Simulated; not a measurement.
Single-point calculation, with input and output: WS₂

The run: single-point calculation of WS₂ (Cm, 3 atoms in the cell). Method and program: DFT PBEsol+D3(BJ), scalar-relativistic, plane waves, PAW, no spin polarisation.

The structure derives from an entry of the Crystallography Open Database. It belongs to a series of runs on one base structure; here: atom 1 (W) moved by (-0.150, -0.150) A along y and z. Figures and captions count atoms from 1; the log counts them from 0 in places.

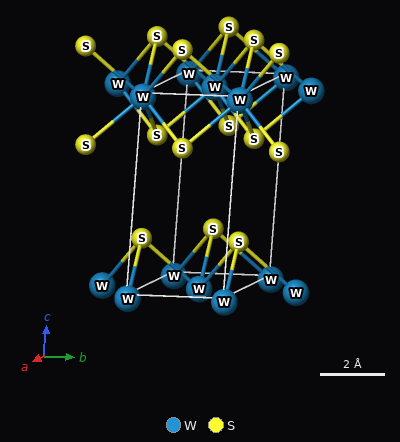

Fig. 1: The input geometry (ball-and-stick view of the cell 2 times as large as that of the calculation, set on its symmetry axes, seen slightly off an axis; bonded neighbours outside the cell are drawn too). An atom can appear more than once, as a periodic image.

The input:
```yaml
crystal:
  lattice:
    - [1.5790003843, 0.9116362969, 6.16333]
    - [-1.5790003843, 0.9116362969, 6.16333]
    - [0.0, -1.8232725938, 6.16333]
  atoms:
    - { symbol: W, position: [-0.0355357146, -0.0355357146, 0.0467339364] }
    - { symbol: S, position: [0.7503, 0.7503, 0.7503] }
    - { symbol: S, position: [0.581, 0.581, 0.581] }
basis:
  ecutwfc: 420
kpoints:
  mp_grid: { grid: [12, 12, 12] }
hamiltonian:
  xc: pbesol
  dispersion: d3bj
scf:
  occupations: { method: gaussian, width: 0.05 }
output:
  forces: true
  stress: true
  eigenvalues: true
  write_density: true
  write_potential: true
  elf: true
  volumetric_format: npy
```

Launch command:
```bash
dft run input.yaml --threads 1 --pin off --max-ram 2560MiB --backend cpu --events-out ev --progress --plain --runs-dir out
```

The program's output:
```
basis.fft_grid_basis auto: the FFT boxes are laid along the combinations [[1, -1, 0], [0, 1, 0], [0, -1, 1]] of the cell's own vectors, 3.158, 6.427 and 3.158 Å long. The dense box has 24×45×24 points. Along the cell's own vectors, as sized, it would have 45×45×45, 3.52 times as many. Of the 2 symmetry operations that the crystal satisfies within crystal.symmetry.tolerance (time reversal apart; of a slab, those that keep its plane) the dense box along the cell's own vectors carries 2, and the one as laid loses 1 of those. basis.fft_grid_basis: typed keeps the cell's own vectors: state it where this run's energies or levels are differenced outside the engine with another run's, or held beside a run that keeps those vectors. Those combinations have planes normal to reciprocal vector 3, as the cell's own vectors have. Each planar average written beside output.write_density, output.write_potential has a row for each plane of the box: 24. The volumetric files lie along those combinations, not along the cell's own vectors: a cube or XSF file states them, and fields.json those of NumPy files.
Engine: dft, x86_64-unknown-linux-gnu
Pseudopotentials: kind: paw
Pseudopotential: W, paw, valence charge 14, recommended cutoff 420 eV (normal), W.paw
Pseudopotential: S, paw, valence charge 6, recommended cutoff 420 eV (normal), S.paw
Functional definition: PBEsol
  exchange = pbesol_x
  correlation = pbesol_c
Crystal: 3 atoms, lattice volume = 53.232 Å³
Basis set: ecut = 420 eV, 1011 PW (Γ), FFT grids on a1−a2, a2, −a2+a3, exchange–correlation on 48×90×48 points (8 copies of the dense FFT grid, shifted against one another)
Bands: 17, of which v1, the nominal top of the filled ones, is band 13 counted from 1 (12 counted from 0)
Symmetry: 2 space group operations
Space group: Cm (ITA 8), of the structure as read, at distance tolerance 3.8e-5 Å
k-points: 476 of 1728 (time reversal used)
Non-local potential: W, projectors of the file, l = 0: 3, l = 1: 2, l = 2: 2, l = 3: 1
Non-local potential: S, projectors of the file, l = 0: 2, l = 1: 2, l = 2: 2
PAW form: soft (Blöchl's): semilocal exchange-correlation on the pseudo side does not see the compensation charge
PAW frozen core: W, regenerated for the run's functional, and the local potential with it (the file was generated under x = pbe(κ = 0.804, μ = 0.2195149727645171), c = pbe(β = 0.06672455060314922))
PAW frozen core: S, regenerated for the run's functional, and the local potential with it (the file was generated under x = pbe(κ = 0.804, μ = 0.2195149727645171), c = pbe(β = 0.06672455060314922))
PAW one-centre angular grid: W, 590 points (default); XC on 64 Gauss nodes
PAW one-centre angular grid: S, 110 points (default); XC on 64 Gauss nodes
Initial density: superposition of atomic densities (neutral atoms: chi_scale 0, normalization atom), corrected by the library's trained network
Initial wavefunctions: pseudopotential atomic-orbital guess
Functional: x = pbesol(κ = 0.804, μ = 0.12345679012345678), c = pbesol(β = 0.046)
SCF iter   1: F=—  HF=-12029.695699 eV  |F-HF|=—  |Δ(HF+E_count)|=         —  Δρ=8.37e-3  dr2=5.89e-2  ethr=1.77e-3  ⟨swp⟩=6.0  Hψ=46407  notcnv=0
preconditioner: auto → none  [insulator: Δε(μ)=0.585 eV  Ē_g=8.757 eV  σ=0.050 eV  W_gap=1.00  n_scr=16 (ndim 8)  ℏωp=21.6 eV  f_vac=0.014  D(μ)=0.00/eV (n_scr^D=0)  ε∞_Penn≈7.1]
SCF iter   2: F=—  HF=-12029.715830 eV  |F-HF|=—  |Δ(HF+E_count)|=   2.01e-2  Δρ=9.88e-3  dr2=1.83e-1  ethr=2.27e-4  ⟨swp⟩=3.3  Hψ=18419  notcnv=0  recentre
SCF iter   3: F=—  HF=-12029.688116 eV  |F-HF|=—  |Δ(HF+E_count)|=   2.77e-2  Δρ=3.88e-3  dr2=7.60e-3  ethr=2.27e-4  ⟨swp⟩=3.0  Hψ=14269  notcnv=0
SCF iter   4: F=—  HF=-12029.688822 eV  |F-HF|=—  |Δ(HF+E_count)|=   7.07e-4  Δρ=1.10e-3  dr2=2.55e-4  ethr=2.92e-5  ⟨swp⟩=2.3  Hψ=12248  notcnv=0
SCF iter   5: F=—  HF=-12029.689071 eV  |F-HF|=—  |Δ(HF+E_count)|=   2.49e-4  Δρ=3.68e-4  dr2=1.20e-4  ethr=9.81e-7  ⟨swp⟩=2.0  Hψ=11658  notcnv=0
SCF iter   6: F=—  HF=-12029.689065 eV  |F-HF|=—  |Δ(HF+E_count)|=   6.08e-6  Δρ=1.53e-4  dr2=6.92e-6  ethr=4.60e-7  ⟨swp⟩=2.0  Hψ=10700  notcnv=0
SCF iter   7: F=—  HF=-12029.689058 eV  |F-HF|=—  |Δ(HF+E_count)|=   6.82e-6  Δρ=3.04e-5  dr2=2.10e-7  ethr=2.66e-8  ⟨swp⟩=2.0  Hψ=11979  notcnv=0
SCF iter   8: F=-12029.689059 eV  HF=-12029.689059 eV  |F-HF|=1.28e-8  |Δ(HF+E_count)|=   2.70e-7  Δρ=6.00e-6  dr2=8.33e-9  ethr=3.85e-10  ⟨swp⟩=10.9  Hψ=63689  notcnv=0
SCF 1 converged in 8 iterations: F = -12029.689059 eV  dr2 = 8.33e-9
  greatest PAW one-centre occupation: 1.000 electrons in one spin orbital (limit 2), on the W atom at site 0 (counted from 0), in its partial waves of l = 0
```

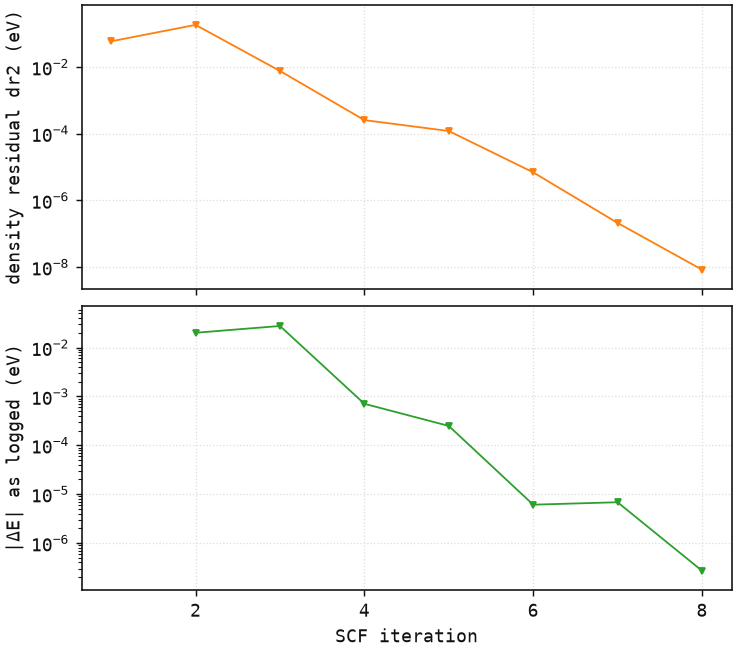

Fig. 2: Convergence of the self-consistent field: density residual dr2 and size of the energy change against the SCF iteration. The residual comes down, with one marked jump up, by a factor of about 3, at step 2.

```
SCF converged after 8 iterations
Free energy (F): -12029.689059 eV
Harris-Foulkes:  -12029.689059 eV  (|F-HF|=1.28e-8)
Internal energy: -12029.689059 eV  (E = F + TS)
E sigma→0 (E₀):  -12029.689059 eV
Fermi energy:    12.015347 eV
--- Per-component energies (eV) ---
  E_band       = -189.363534
  E_kinetic    = 667.931916
  E_local      = -1767.876224  (includes V_loc(G=0)·N_el)
  E_nonlocal   = 60.692893
  E_hartree    = 701.363418
  E_xc         = -458.920936
  E_vxc        = -415.271951  (∫ρ·V_xc dr)
  E_paw        = -9604.676261  (= ΣΔE_a)
  E_vpaw       = -137.566762  (= ΣTr[D̂ρ^β])
  E_aug_tail   = -0.000060  (compensation charges beyond the density's cutoff)
  E_ewald      = -1627.395629
  E_disp       = -1.153866  (pairwise vdW)
  E_core_change = 0.345691  (= ΣΔE_core)
  E_smearing   = -0.000000  (= −TS)
  E_closure    = 0.000000  (closes the sum)
  Σ components = -12029.689059   (vs F -12029.689059, Δ=0.00e0)
--- Forces (eV/Å), atoms counted from 1 ---
  atom   1  W      0.00000000     3.44906989     4.37437316
  atom   2  S      0.00000000    -1.15210324    -1.62944032
  atom   3  S      0.00000000    -2.29696877    -2.74495552
  max |Σ_I F_I| component: 2.27e-5 eV/Å
--- Stress (GPa, compression-positive) ---
       -5.176051      -0.000000      -0.000000
       -0.000000       2.602875       4.036843
       -0.000000       4.036842       0.315412
  P = ⅓ Tr σ = -0.7526 GPa (-7.526 kbar)
--- Band table (eV; the first three rows and the last of 476) ---
  k-point 0: bands = ["-62.8790", "-27.2226", "-27.0361", "-26.9916", "-4.0627", "-1.9878", "3.9304", "7.7297", "7.8030", "9.0238", "9.6395", "10.1795", "10.9831", "12.9822", "13.4979", "14.5970", "14.7753"]
  k-point 1: bands = ["-62.8777", "-27.2184", "-27.0618", "-26.9976", "-3.9387", "-1.9592", "4.0842", "7.4992", "7.8365", "8.7049", "9.7368", "9.9128", "10.9547", "13.2104", "13.2578", "14.5217", "14.6770"]
  k-point 2: bands = ["-62.8742", "-27.2092", "-27.1290", "-27.0139", "-3.5856", "-1.8769", "4.5086", "6.8263", "8.0484", "8.0899", "9.4315", "9.7198", "10.6607", "12.7491", "13.6183", "14.5432", "14.7415"]
  k-point 475: bands = ["-62.8790", "-27.2227", "-27.0362", "-26.9916", "-3.8522", "-2.4048", "4.9424", "7.6071", "7.7158", "7.8993", "9.1552", "10.2281", "11.7284", "13.0072", "13.3985", "14.4825", "14.8884"]
```

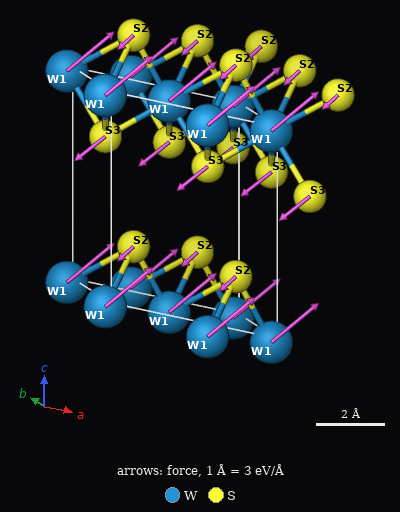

Fig. 3: Forces on the atoms as pink arrows (ball-and-stick view of the cell 2 times as large as that of the calculation, set on its symmetry axes, seen slightly off an axis; bonded neighbours outside the cell are drawn too; atoms are numbered from 1 in the order of the input). The largest act on W1 (5.57 eV/Å); S3 (3.58 eV/Å); S2 (2.00 eV/Å). The geometry is not a stationary point of this energy.

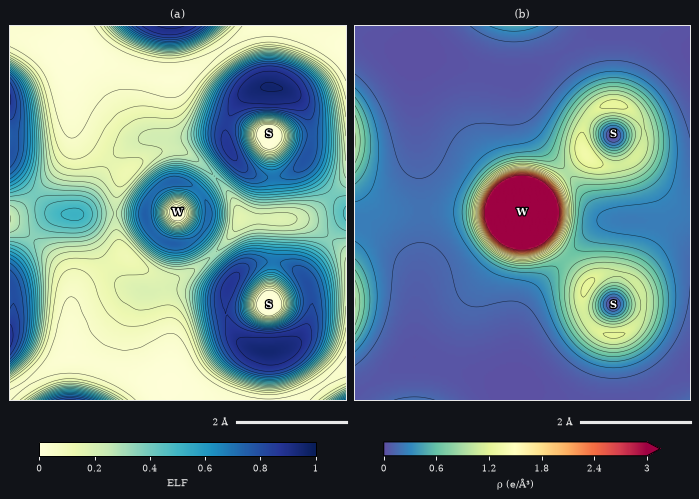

Fig. 4: (a) ELF; (b) valence electron density on the (010) plane of the conventional cell. Atoms in the plane: W and S. W–S (2.20 Å): the density is about 0.92 e/Å³ at the midpoint; the ELF is about 0.50 at the midpoint. W–S (2.38 Å): ρ is about 0.66 e/Å³ halfway; the ELF is about 0.50 at the midpoint. Away from the nuclei the density in this plane falls to 0.01 e/Å³ at its lowest. The strong features right at W lie inside the PAW spheres (semicore, d or f shells) and say nothing about bonding. The plotted fields are those of the smooth pseudo-waves, so they aren't physical inside the PAW spheres.

Summary:

| quantity | value |
| --- | --- |
| outcome | converged |
| space group (tolerance 0.01 Å) | Cm (8) |
| electrons treated | 26 |
| free energy | −12029.6891 eV |
| Fermi energy | 12.015 eV |
| gap on the k-point mesh | 0.58 eV |
| pressure | −0.75 GPa |
| largest force (length of the vector) | 5.571 eV/Å |
| hardware | 1 thread of AMD EPYC (Zen 3), 32 GiB of memory available, shared host |
| wall time | 38 s |
| peak memory | 0.73 GiB |

Remarks:

Spin–orbit coupling is left out, which matters for W.
